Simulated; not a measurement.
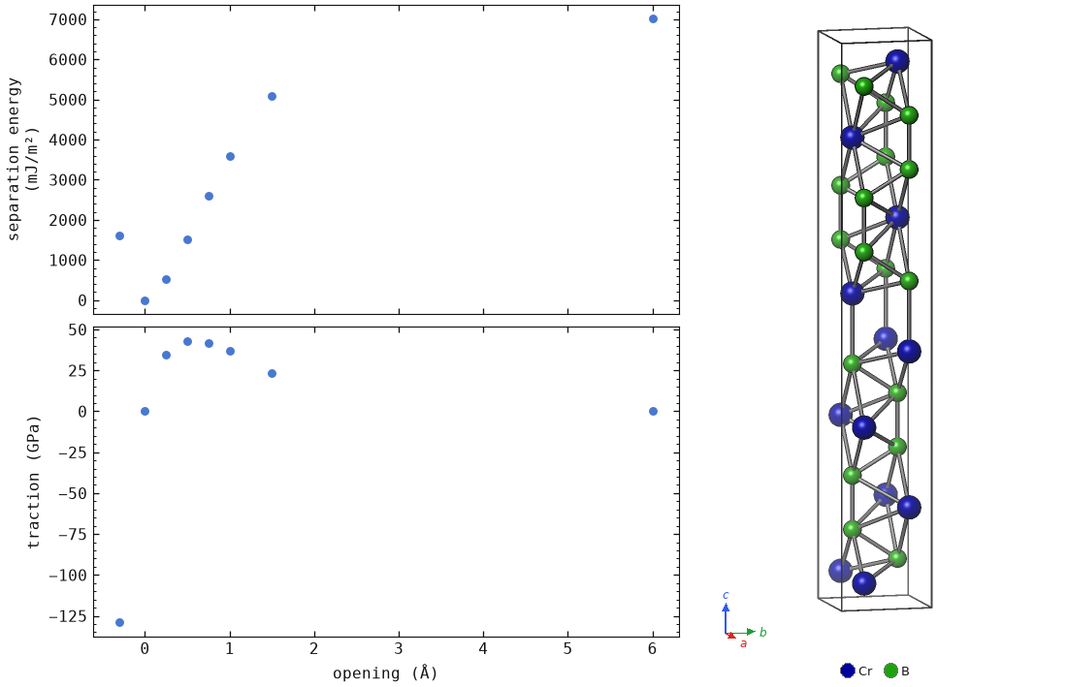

The picture above shows the separation energy and traction against opening for Cr₂B₃, space group Cmcm (No. 63). The cell is drawn beside the plot.

Starting cell:
```yaml
crystal:
  lattice:
    - [-2.89391, 0.00000, 0.00000]
    - [0.00000, 0.00000, -2.92884]
    - [0.00000, -18.04254, 0.00000]
  atoms:
    - { symbol: Cr, position: [0.00000, 0.25000, 0.04700] }
    - { symbol: Cr, position: [0.50000, 0.25000, 0.54700] }
    - { symbol: Cr, position: [0.00000, 0.75000, 0.45300] }
    - { symbol: Cr, position: [0.50000, 0.75000, 0.95300] }
    - { symbol: Cr, position: [0.00000, 0.25000, 0.32188] }
    - { symbol: Cr, position: [0.50000, 0.25000, 0.82188] }
    - { symbol: Cr, position: [0.00000, 0.75000, 0.17812] }
    - { symbol: Cr, position: [0.50000, 0.75000, 0.67812] }
    - { symbol: B, position: [0.00000, 0.25000, 0.72632] }
    - { symbol: B, position: [0.50000, 0.25000, 0.22632] }
    - { symbol: B, position: [0.00000, 0.75000, 0.77368] }
    - { symbol: B, position: [0.50000, 0.75000, 0.27368] }
    - { symbol: B, position: [0.00000, 0.25000, 0.92296] }
    - { symbol: B, position: [0.50000, 0.25000, 0.42296] }
    - { symbol: B, position: [0.00000, 0.75000, 0.57704] }
    - { symbol: B, position: [0.50000, 0.75000, 0.07704] }
    - { symbol: B, position: [0.00000, 0.25000, 0.63097] }
    - { symbol: B, position: [0.50000, 0.25000, 0.13097] }
    - { symbol: B, position: [0.00000, 0.75000, 0.86903] }
    - { symbol: B, position: [0.50000, 0.75000, 0.36903] }
```

Computed with an electronic-structure code: rigid opening of a crystal across a plane by lengthening cell vector c along the normal, one cut a cell, unrelaxed, by plane-wave density functional theory with PAW datasets, free energies less that of the undisturbed cell; scalar-relativistic. Level: PBEsol, no spin polarisation.

wave cutoff 420 eV; k mesh 13×13×3; occupations Gaussian; smearing width 0.15 eV; k shift (0, 0, 0) (mesh steps); start relaxed; height of the cut 0 (fraction of cell vector c).

The points at opening −0.15 Å, 2.00 Å, 3.00 Å and 4.50 Å are left out of the plot. What values does the calculation give there?

```json
{"opening (Å)": "-0.15", "separation energy (mJ/m²)": "321.1", "traction (GPa)": "-48"}
{"opening (Å)": "2.00", "separation energy (mJ/m²)": "5982.3", "traction (GPa)": "13"}
{"opening (Å)": "3.00", "separation energy (mJ/m²)": "6759.4", "traction (GPa)": "4"}
{"opening (Å)": "4.50", "separation energy (mJ/m²)": "7002.4", "traction (GPa)": "0"}
```

Limits of the calculation: no spin polarisation, a magnetic state may lie lower.

Run times: 12 of the runs behind this (PBEsol single point; inputs of 20 atoms) took 48 to 87 s of wall time each (median 58 s), on 2 threads of Arm Neoverse V1. Launch command: `dft run input.yaml --threads 2 --pin off --max-ram 5120MiB --backend cpu --events-out ev --progress --plain --runs-dir out`. The hosts were shared with other jobs. The program was a development build.
